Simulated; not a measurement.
**Run report: LiNbO3, single-point calculation (part 2 of 2)**

Continued. System: LiNbO3 (40 atoms in the cell). Method: DFT PBE, scalar-relativistic, plane waves, PAW, no spin polarisation; cutoff 420 eV, 2×2×2 k-mesh, Gaussian smearing of 0.01 eV. The structure derives from an entry of the Crystallography Open Database.

**Output, continued**
```
  k-point 0: bands = ["-47.2485", "-47.2441", "-47.2441", "-47.2441", "-47.2397", "-47.2397", "-47.2397", "-47.2354", "-35.7135", "-35.7129", "-35.7129", "-35.7129", "-35.7120", "-35.7120", "-35.7120", "-35.7112", "-23.5558", "-23.5558", "-23.5558", "-23.5462", "-23.5462", "-23.5462", "-23.5460", "-23.5460", "-23.5134", "-23.5134", "-23.5134", "-23.4636", "-23.4036", "-23.4036", "-23.3967", "-23.3967", "-23.3967", "-23.3406", "-23.3406", "-23.3406", "-23.3151", "-23.3151", "-23.3151", "-23.2956",
      "-9.9308", "-9.5925", "-9.5925", "-9.5925", "-9.2978", "-9.2978", "-9.2978", "-9.2750", "-9.2750", "-9.1932", "-9.1932", "-9.1932", "-8.5266", "-8.5266", "-8.5266", "-8.4574", "-8.4465", "-8.4465", "-8.4465", "-8.3969", "-8.3969", "-8.3969", "-8.2549", "-8.2549", "2.4996", "2.4996", "2.4996", "2.5461", "2.5461", "2.5461", "2.6380", "2.6380", "2.6954", "2.6954", "2.6954", "2.8206", "2.8559", "2.8559", "2.8559", "2.9015",
      "2.9015", "3.7452", "4.1200", "4.1200", "4.1200", "4.3528", "4.3528", "4.3528", "4.6341", "4.6341", "4.6341", "4.8727", "4.9428", "4.9428", "5.0533", "5.0533", "5.0533", "5.1057", "5.1057", "5.1057", "5.2179", "5.2179", "5.2179", "5.6276", "5.6276", "5.6276", "5.6804", "5.6804", "5.6804", "5.7426", "5.8916", "5.8916", "5.8916", "5.9446", "5.9446", "5.9446", "6.0120", "6.0120", "6.2295", "6.2310",
      "6.2310", "6.2486", "6.2486", "6.2486", "6.2654", "6.2654", "6.2654", "6.4325", "6.4350", "6.4350", "6.4350", "6.7387", "6.7387", "6.7387", "6.9273", "6.9273", "10.5152", "10.5152", "10.5954", "10.5954", "10.5954", "10.9736", "11.0299", "11.0299", "11.0299", "11.4674", "11.4674", "11.4674", "11.5180", "11.5180", "11.5180", "12.0104", "12.0104", "12.0849", "12.0849", "12.0849", "12.1425", "12.2618", "12.2618", "12.2618",
      "14.0729", "14.3793", "14.3793", "14.3793", "14.4029", "14.4029", "14.8209", "14.8209", "14.8209", "14.9677", "14.9677", "14.9677", "16.6539", "16.6539", "16.6539", "16.6558"]
  k-point 1: bands = ["-47.2463", "-47.2463", "-47.2419", "-47.2419", "-47.2419", "-47.2419", "-47.2376", "-47.2376", "-35.7132", "-35.7132", "-35.7125", "-35.7125", "-35.7125", "-35.7125", "-35.7116", "-35.7116", "-23.5508", "-23.5508", "-23.5444", "-23.5444", "-23.5444", "-23.5444", "-23.5182", "-23.5182", "-23.4701", "-23.4701", "-23.4537", "-23.4537", "-23.4537", "-23.4537", "-23.4147", "-23.4147", "-23.4000", "-23.4000", "-23.3367", "-23.3367", "-23.3367", "-23.3367", "-23.3113", "-23.3113",
      "-9.7291", "-9.7291", "-9.3926", "-9.3926", "-9.3926", "-9.3926", "-9.2392", "-9.2392", "-8.9571", "-8.9571", "-8.8885", "-8.8885", "-8.8885", "-8.8885", "-8.8432", "-8.8432", "-8.4683", "-8.4683", "-8.4683", "-8.4683", "-8.4020", "-8.4020", "-8.3247", "-8.3247", "2.5300", "2.5300", "2.5300", "2.5300", "2.5863", "2.5863", "2.7045", "2.7045", "2.9193", "2.9193", "3.1935", "3.1935", "3.1935", "3.1935", "3.3721", "3.3721",
      "3.4398", "3.4398", "3.6860", "3.6860", "4.0154", "4.0154", "4.0154", "4.0154", "4.3450", "4.3450", "4.5015", "4.5015", "4.5015", "4.5015", "4.7664", "4.7664", "4.9497", "4.9497", "5.2357", "5.2357", "5.2357", "5.2357", "5.5307", "5.5307", "5.5307", "5.5307", "5.6075", "5.6075", "5.7156", "5.7156", "5.8619", "5.8619", "5.9150", "5.9150", "5.9150", "5.9150", "6.0603", "6.0603", "6.1887", "6.1887",
      "6.2163", "6.2163", "6.3376", "6.3376", "6.3376", "6.3376", "6.5567", "6.5567", "6.6324", "6.6324", "6.6682", "6.6682", "6.6682", "6.6682", "6.8507", "6.8507", "10.5725", "10.5725", "10.8299", "10.8299", "10.8299", "10.8299", "11.0216", "11.0216", "11.1231", "11.1231", "11.5503", "11.5503", "11.6067", "11.6067", "11.6067", "11.6067", "12.0544", "12.0544", "12.0544", "12.0544", "12.1542", "12.1542", "12.1733", "12.1733",
      "14.3379", "14.3379", "14.3995", "14.3995", "14.5843", "14.5843", "14.5843", "14.5843", "15.4948", "15.4948", "15.8790", "15.8790", "15.8790", "15.8790", "15.9101", "15.9101"]
  k-point 2: bands = ["-47.2441", "-47.2441", "-47.2441", "-47.2441", "-47.2398", "-47.2398", "-47.2397", "-47.2397", "-35.7128", "-35.7128", "-35.7128", "-35.7128", "-35.7120", "-35.7120", "-35.7120", "-35.7120", "-23.5417", "-23.5417", "-23.5416", "-23.5416", "-23.4836", "-23.4836", "-23.4805", "-23.4805", "-23.4757", "-23.4757", "-23.4722", "-23.4722", "-23.4455", "-23.4455", "-23.4443", "-23.4443", "-23.3958", "-23.3958", "-23.3937", "-23.3937", "-23.3327", "-23.3327", "-23.3321", "-23.3321",
      "-9.5255", "-9.5255", "-9.5037", "-9.5037", "-9.0335", "-9.0335", "-9.0196", "-9.0196", "-8.9946", "-8.9946", "-8.9664", "-8.9664", "-8.8537", "-8.8537", "-8.8495", "-8.8495", "-8.7782", "-8.7782", "-8.7369", "-8.7369", "-8.4146", "-8.4146", "-8.4083", "-8.4083", "2.5421", "2.5421", "2.5961", "2.5961", "3.0532", "3.0532", "3.0695", "3.0695", "3.1491", "3.1491", "3.3070", "3.3070", "3.3998", "3.3998", "3.4986", "3.4986",
      "3.5976", "3.5976", "3.6623", "3.6623", "3.9310", "3.9310", "3.9609", "3.9609", "4.0784", "4.0784", "4.1940", "4.1940", "4.4000", "4.4000", "4.5064", "4.5064", "4.5607", "4.5607", "4.7427", "4.7427", "4.8109", "4.8109", "5.2221", "5.2221", "5.5418", "5.5418", "5.5514", "5.5514", "5.6861", "5.6861", "5.8415", "5.8415", "5.9385", "5.9385", "6.0485", "6.0485", "6.2233", "6.2233", "6.2285", "6.2285",
      "6.3921", "6.3921", "6.4118", "6.4118", "6.5835", "6.5835", "6.6149", "6.6149", "6.6755", "6.6755", "6.6938", "6.6938", "6.7077", "6.7077", "6.8240", "6.8240", "10.7352", "10.7352", "10.7805", "10.7805", "10.9526", "10.9526", "10.9591", "10.9591", "11.2838", "11.2838", "11.5572", "11.5572", "11.5892", "11.5892", "11.6410", "11.6410", "11.8556", "11.8556", "11.9623", "11.9623", "12.0428", "12.0428", "12.1347", "12.1347",
      "14.3149", "14.3149", "14.4800", "14.4800", "15.1712", "15.1712", "15.2076", "15.2076", "15.2717", "15.2717", "15.7307", "15.7307", "16.0934", "16.0934", "16.1647", "16.1647"]
  k-point 3: bands = ["-47.2420", "-47.2420", "-47.2419", "-47.2419", "-47.2419", "-47.2419", "-47.2419", "-47.2419", "-35.7124", "-35.7124", "-35.7124", "-35.7124", "-35.7124", "-35.7124", "-35.7124", "-35.7124", "-23.4807", "-23.4807", "-23.4807", "-23.4807", "-23.4807", "-23.4807", "-23.4767", "-23.4767", "-23.4767", "-23.4767", "-23.4767", "-23.4767", "-23.4760", "-23.4760", "-23.4760", "-23.4760", "-23.3822", "-23.3822", "-23.3792", "-23.3792", "-23.3792", "-23.3792", "-23.3792", "-23.3792",
      "-9.2323", "-9.2323", "-9.1656", "-9.1656", "-9.1656", "-9.1656", "-9.1656", "-9.1656", "-8.8523", "-8.8523", "-8.8523", "-8.8523", "-8.8523", "-8.8523", "-8.7897", "-8.7897", "-8.7897", "-8.7897", "-8.7696", "-8.7696", "-8.7696", "-8.7696", "-8.7696", "-8.7696", "3.0341", "3.0341", "3.0341", "3.0341", "3.0341", "3.0341", "3.3035", "3.3035", "3.3035", "3.3035", "3.3035", "3.3035", "3.5459", "3.5459", "3.5459", "3.5459",
      "3.7590", "3.7590", "3.7717", "3.7717", "3.7717", "3.7717", "3.7717", "3.7717", "4.2238", "4.2238", "4.2238", "4.2238", "4.2238", "4.2238", "4.3256", "4.3256", "4.3256", "4.3256", "4.7070", "4.7070", "4.7786", "4.7786", "4.7786", "4.7786", "4.7786", "4.7786", "5.1974", "5.1974", "5.1974", "5.1974", "5.1974", "5.1974", "6.3253", "6.3253", "6.4949", "6.4949", "6.4949", "6.4949", "6.4949", "6.4949",
      "6.6206", "6.6206", "6.6206", "6.6206", "6.6333", "6.6333", "6.6333", "6.6333", "6.6333", "6.6333", "6.7153", "6.7153", "6.7153", "6.7153", "6.7153", "6.7153", "10.7715", "10.7715", "10.7715", "10.7715", "10.7715", "10.7715", "11.4924", "11.4924", "11.5769", "11.5769", "11.5769", "11.5769", "11.5769", "11.5769", "11.6941", "11.6941", "11.6941", "11.6941", "11.7875", "11.7875", "11.7875", "11.7875", "11.7875", "11.7875",
      "14.9895", "14.9895", "14.9895", "14.9895", "14.9895", "14.9895", "15.3528", "15.3528", "15.3528", "15.3528", "15.8283", "15.8283", "15.8283", "15.8283", "15.8283", "15.8283"]
```

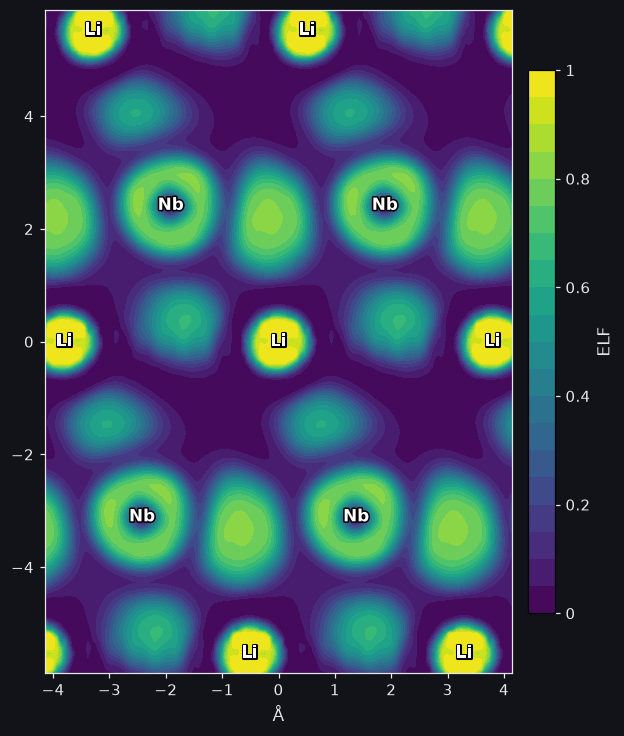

Figure 1. ELF on the (011̄) plane of the calculation cell. The section cuts through Li and Nb sites. The strong features right at Li and Nb lie inside the PAW spheres (semicore, d or f shells) and say nothing about bonding. In a PAW calculation such maps are meaningful between the atoms, not at the nuclei.

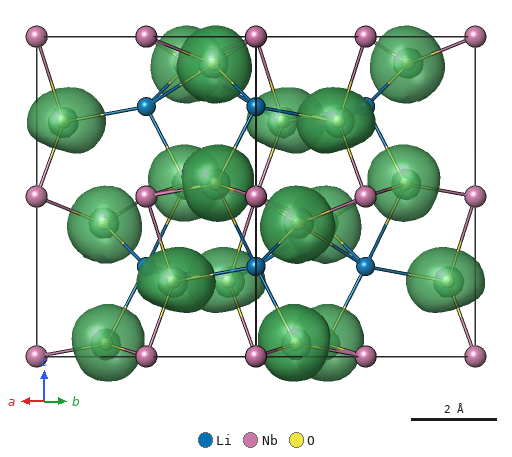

Figure 2. Isosurface of the electron localisation function at 0.7 (green), seen along [110]. Only the valence region is drawn (cores and ρ < 0.01 e/Å³ removed). Sticks mark near contacts. The outline is the calculation cell. Along the contacts the grid gives the following. Nb–O (1.88 Å): the ELF peaks at about 0.80 in the valence shell of O, 0.5 Å from its nucleus, and drops to about 0.30 between the two atoms. Li–O (2.08 Å): the ELF is about 0.50 at the midpoint.

**Results in brief**

```tsv
quantity	value
outcome	converged
space group (tolerance 0.01 Å)	R3c (161)
electrons treated	272
free energy	−51717.9389 eV
Fermi energy	8.721 eV
gap on the k-point mesh	3.59 eV
pressure	−0.02 GPa
largest force (length of the vector)	0.021 eV/Å
wall time	8.1 s (CPU time 46 s)
peak memory	1.6 GiB
```
